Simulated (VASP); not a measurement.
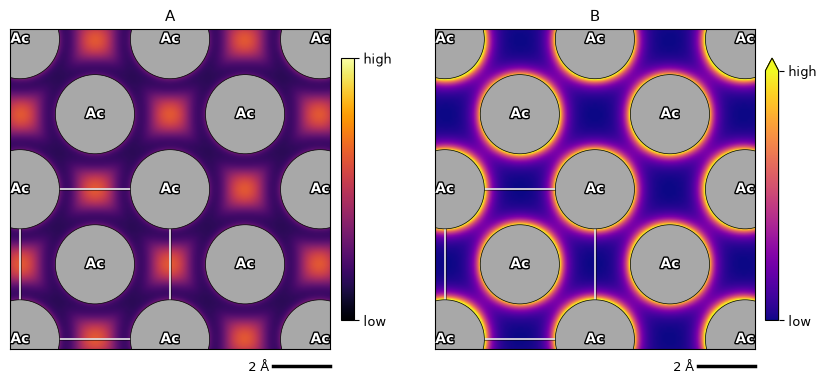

Ac: 2 fields on the (001) plane of the conventional cell, with unlabelled colour scales. Grey discs cover the atomic cores.

Space group Fm-3m; computed pressure about 6 GPa in this cell.

All numbers below come from Kohn-Sham DFT of a periodic cell, PBE, VASP PAW PBE potentials, recommended (VASP).

### The panels show electron localisation function and valence pseudo-density in some order. Assign them.

Panel A: electron localisation function. Panel B: valence pseudo-density. From the grid: Ac–Ac (3.76 Å): ρ is about 0.12 e/Å³ halfway; the ELF is about 0.15 at the midpoint: no shared electron pair shows on this line.

Run time: the PBE single point behind this took 20 s of wall time on one MPI rank of AMD EPYC 9R45 (Zen 5). Command: `mpirun -np 1 vasp_std > vasp.out`. The host was shared with other jobs, which can slow a run.
